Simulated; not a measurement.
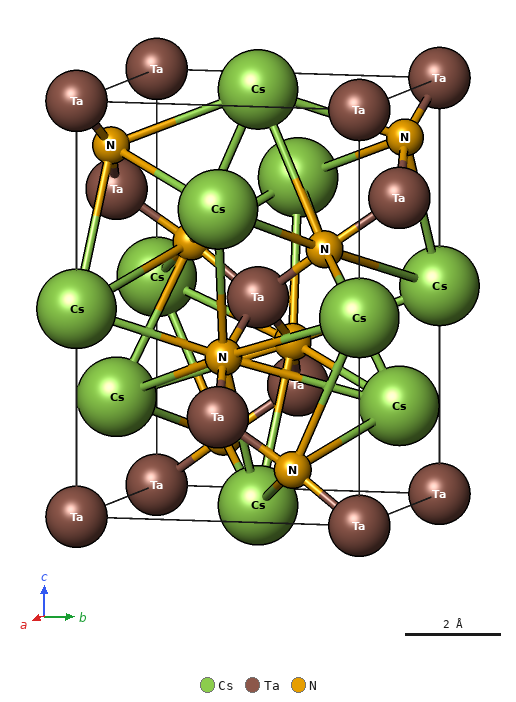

The input geometry (ball-and-stick view of the cell 2 times as large as that of the calculation, set on its symmetry axes, seen slightly off an axis).

Single-point calculation of CsTaN2

- system: CsTaN2 (I-42d, 8 atoms in the cell)
- method: DFT PBE, scalar-relativistic, plane waves, PAW, no spin polarisation

The structure derives from a Materials Project entry.

Input
```yaml
crystal:
  lattice:
    - [-3.1076280011, 3.1076280011, 4.424957869]
    - [3.1076280011, -3.1076280011, 4.424957869]
    - [3.1076280011, 3.1076280011, -4.424957869]
  atoms:
    - { symbol: Cs, position: [0.5, 0.5, 0.0] }
    - { symbol: Cs, position: [0.25, 0.75, 0.5] }
    - { symbol: Ta, position: [0.0, 0.0, 0.0] }
    - { symbol: Ta, position: [0.75, 0.25, 0.5] }
    - { symbol: "N", position: [0.92642865, 0.625, 0.80142865] }
    - { symbol: "N", position: [0.375, 0.17642865, 0.30142865] }
    - { symbol: "N", position: [0.82357135, 0.125, 0.19857135] }
    - { symbol: "N", position: [0.875, 0.07357135, 0.69857135] }
basis:
  ecutwfc: 420
kpoints:
  mp_grid: { grid: [4, 4, 4] }
hamiltonian:
  xc: pbe
scf:
  occupations: { method: gaussian, width: 0.1 }
output:
  forces: true
  stress: true
  eigenvalues: true
```

Machine: 4 threads of an x86-64 CPU, shared host.

Command:
```bash
dft run input.yaml --threads 4 --pin off --max-ram 5120MiB --backend cpu --events-out ev --progress --plain --runs-dir out
```

What the program printed
```
Engine: dft, x86_64-unknown-linux-gnu
Pseudopotentials: kind: paw
Pseudopotential: Cs, paw, valence charge 9, recommended cutoff 420 eV (normal), Cs.paw
Pseudopotential: Ta, paw, valence charge 13, recommended cutoff 420 eV (normal), Ta.paw
Pseudopotential: N, paw, valence charge 5, recommended cutoff 420 eV (normal), N.paw
Functional definition: PBE
  parameter kappa = 0.804
  parameter beta = 0.06672455060314922
  exchange = pbe_x(kappa = kappa, mu = beta*pi^2/3)
  correlation = pbe_c(beta = beta)
Crystal: 8 atoms, lattice volume = 170.933 Å³
Basis set: ecut = 420 eV, 3343 PW (Γ), exchange–correlation on 90×90×90 points (8 copies of the dense FFT grid, shifted against one another)
Bands: 40, of which v1, the nominal top of the filled ones, is band 32 counted from 1 (31 counted from 0)
Symmetry: 8 space group operations
Space group: I-42d (ITA 122), of the structure as read, at distance tolerance 5.5e-5 Å
k-points: 13 of 64 (time reversal used)
Non-local potential: Cs, projectors of the file, l = 0: 3, l = 1: 2, l = 2: 2, l = 3: 2
Non-local potential: Ta, projectors of the file, l = 0: 3, l = 1: 2, l = 2: 2, l = 3: 1
Non-local potential: N, projectors of the file, l = 0: 2, l = 1: 2, l = 2: 1
PAW form: soft (Blöchl's): semilocal exchange-correlation on the pseudo side does not see the compensation charge
PAW one-centre angular grid: Cs, 194 points (default); XC on 64 Gauss nodes
PAW one-centre angular grid: Ta, 590 points (default); XC on 64 Gauss nodes
PAW one-centre angular grid: N, 110 points (default); XC on 64 Gauss nodes
Initial density: superposition of atomic densities (neutral atoms: chi_scale 0, normalization atom), corrected by the library's trained network
Initial wavefunctions: pseudopotential atomic-orbital guess
Functional: x = pbe(κ = 0.804, μ = 0.2195149727645171), c = pbe(β = 0.06672455060314922)
SCF iter   1: F=—  HF=-32749.382018 eV  |F-HF|=—  |Δ(HF+E_count)|=         —  Δρ=5.04e-3  dr2=5.92e-2  ethr=1.77e-3  ⟨swp⟩=8.9  Hψ=2613  notcnv=0
preconditioner: auto → Resta (q_TF=auto, 2.316 Å⁻¹)  ε∞=4.6  [insulator: Δε(μ)=2.439 eV  Ē_g=9.935 eV  σ=0.100 eV  W_gap=1.00  n_scr=26 (ndim 8)  ℏωp=18.8 eV  f_vac=0.000  D(μ)=0.00/eV (n_scr^D=0)  ε∞_Penn≈4.6]
SCF iter   2: F=—  HF=-32749.373062 eV  |F-HF|=—  |Δ(HF+E_count)|=   8.96e-3  Δρ=2.50e-3  dr2=7.94e-3  ethr=9.25e-5  ⟨swp⟩=2.0  Hψ=916  notcnv=0
SCF iter   3: F=—  HF=-32749.372115 eV  |F-HF|=—  |Δ(HF+E_count)|=   9.47e-4  Δρ=9.77e-4  dr2=1.68e-3  ethr=1.24e-5  ⟨swp⟩=2.0  Hψ=735  notcnv=0
automatic band count: iteration 3 solves 39 bands in place of 40: the levels show a gap, and the empty bands left out lie too high to hold charge; the band table lists the bands solved (type scf.n_extra_bands for more)
SCF iter   4: F=—  HF=-32749.372209 eV  |F-HF|=—  |Δ(HF+E_count)|=   9.43e-5  Δρ=1.48e-4  dr2=8.91e-5  ethr=2.62e-6  ⟨swp⟩=2.2  Hψ=704  notcnv=0
SCF iter   5: F=—  HF=-32749.372300 eV  |F-HF|=—  |Δ(HF+E_count)|=   9.09e-5  Δρ=3.67e-5  dr2=2.37e-6  ethr=1.39e-7  ⟨swp⟩=2.0  Hψ=793  notcnv=0
SCF iter   6: F=—  HF=-32749.372301 eV  |F-HF|=—  |Δ(HF+E_count)|=   1.43e-6  Δρ=1.21e-5  dr2=2.95e-7  ethr=3.70e-9  ⟨swp⟩=2.0  Hψ=748  notcnv=0
SCF iter   7: F=-32749.372301 eV  HF=-32749.372301 eV  |F-HF|=5.11e-9  |Δ(HF+E_count)|=   1.24e-7  Δρ=1.83e-6  dr2=7.81e-9  ethr=1.56e-10  ⟨swp⟩=9.9  Hψ=2240  notcnv=0
SCF 1 converged in 7 iterations: F = -32749.372301 eV  dr2 = 7.81e-9
  greatest PAW one-centre occupation: 1.000 electrons in one spin orbital (limit 2), on the Ta atom at site 3 (counted from 0), in its partial waves of l = 0
SCF converged after 7 iterations
Free energy (F): -32749.372301 eV
Harris-Foulkes:  -32749.372301 eV  (|F-HF|=5.11e-9)
Internal energy: -32749.372301 eV  (E = F + TS)
E sigma→0 (E₀):  -32749.372301 eV
Fermi energy:    9.067511 eV
--- Per-component energies (eV) ---
  E_band       = -508.596922
  E_kinetic    = 1532.039054
  E_local      = -3972.208044  (includes V_loc(G=0)·N_el)
  E_nonlocal   = 275.915926
  E_hartree    = 1482.549247
  E_xc         = -1024.655704
  E_vxc        = -964.393371  (∫ρ·V_xc dr)
  E_paw        = -27436.649932  (= ΣΔE_a)
  E_vpaw       = -345.053719  (= ΣTr[D̂ρ^β])
  E_aug_tail   = 0.000636  (compensation charges beyond the density's cutoff)
  E_ewald      = -3606.363485
  E_smearing   = -0.000000  (= −TS)
  E_closure    = 0.000000  (closes the sum)
  Σ components = -32749.372301   (vs F -32749.372301, Δ=0.00e0)
--- Forces (eV/Å), atoms counted from 1 ---
  atom   1  Cs     0.00000000     0.00000000    -0.00000000
  atom   2  Cs     0.00000000     0.00000000     0.00000000
  atom   3  Ta    -0.00000000     0.00000000     0.00000000
  atom   4  Ta     0.00000000     0.00000000    -0.00000000
  atom   5  N     -0.00000000     0.05311159     0.00000000
  atom   6  N      0.05311159    -0.00000000     0.00000000
  atom   7  N     -0.00000000    -0.05311159     0.00000000
  atom   8  N     -0.05311159    -0.00000000     0.00000000
  max |Σ_I F_I| component: 4.86e-17 eV/Å
--- Stress (GPa, compression-positive) ---
        1.625039      -0.000000      -0.000000
       -0.000000       1.625039       0.000000
       -0.000000       0.000000       1.630408
  P = ⅓ Tr σ = 1.6268 GPa (16.268 kbar)
--- Band table (eV; the first three rows and the last of 13) ---
  k-point 0: bands = ["-59.0563", "-59.0547", "-25.7851", "-25.7850", "-25.7850", "-25.7294", "-25.7291", "-25.7291", "-13.7335", "-13.4233", "-5.3074", "-4.2582", "-4.2582", "-4.2581", "-0.8188", "-0.7834", "-0.7834", "-0.2272", "-0.2094", "-0.2094", "3.9888", "4.3298", "4.3656", "4.3748", "4.3852", "4.3852", "6.4013", "6.5700", "6.5700", "7.6680", "7.8926", "7.8926", "10.2395", "10.3897", "10.6519", "10.7342", "10.7342", "10.8589", "13.2864"]
  k-point 1: bands = ["-59.0561", "-59.0549", "-25.7884", "-25.7883", "-25.7769", "-25.7374", "-25.7260", "-25.7258", "-13.6874", "-13.4692", "-5.2049", "-4.4252", "-4.2666", "-4.2566", "-0.9307", "-0.9163", "-0.7419", "-0.1745", "-0.0611", "-0.0586", "4.1222", "4.1979", "4.4663", "4.4847", "4.6696", "4.7628", "5.8953", "6.3073", "6.3715", "6.8273", "7.4891", "7.4993", "10.5464", "10.8893", "11.3569", "11.7272", "11.8685", "11.9800", "12.4866"]
  k-point 2: bands = ["-59.0555", "-59.0555", "-25.7914", "-25.7914", "-25.7573", "-25.7573", "-25.7229", "-25.7229", "-13.5783", "-13.5783", "-4.8525", "-4.8525", "-4.2643", "-4.2643", "-1.0071", "-1.0071", "-0.4310", "-0.4310", "0.0589", "0.0589", "4.2206", "4.2206", "4.6655", "4.6655", "5.1854", "5.1854", "5.5509", "5.5509", "6.0851", "6.0851", "7.3273", "7.3273", "11.0896", "11.0896", "12.1254", "12.1254", "12.3079", "12.3079", "13.0717"]
  k-point 12: bands = ["-59.0555", "-59.0555", "-25.7906", "-25.7906", "-25.7574", "-25.7574", "-25.7235", "-25.7235", "-13.5783", "-13.5783", "-4.8510", "-4.8510", "-4.2700", "-4.2700", "-0.9724", "-0.9724", "-0.4482", "-0.4482", "0.0618", "0.0618", "4.1344", "4.1344", "4.7261", "4.7261", "4.8968", "4.8968", "5.8594", "5.8594", "6.0861", "6.0861", "7.3535", "7.3535", "11.0639", "11.0639", "12.1669", "12.1669", "12.2362", "12.2362", "12.8853"]
```

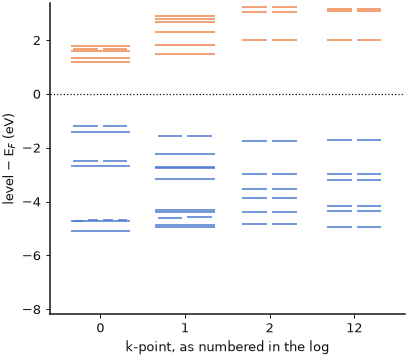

Kohn–Sham levels near the Fermi level (dotted) at the few k-points that the log prints; levels within 0.02 eV of each other stand side by side. Among these points the highest filled and lowest empty levels are 2.35 eV apart, which is the gap on the mesh.

Summary

| quantity | value |
| --- | --- |
| outcome | converged |
| space group (tolerance 0.01 Å) | I-42d (122) |
| electrons treated | 64 |
| free energy | −32749.3723 eV |
| Fermi energy | 9.068 eV |
| gap on the k-point mesh | 2.35 eV |
| pressure | 1.63 GPa |
| largest force (length of the vector) | 0.053 eV/Å |
| wall time | 2.2 s (CPU time 7.7 s) |
| peak memory | 0.55 GiB |

Spin–orbit coupling is left out, which matters for Ta.
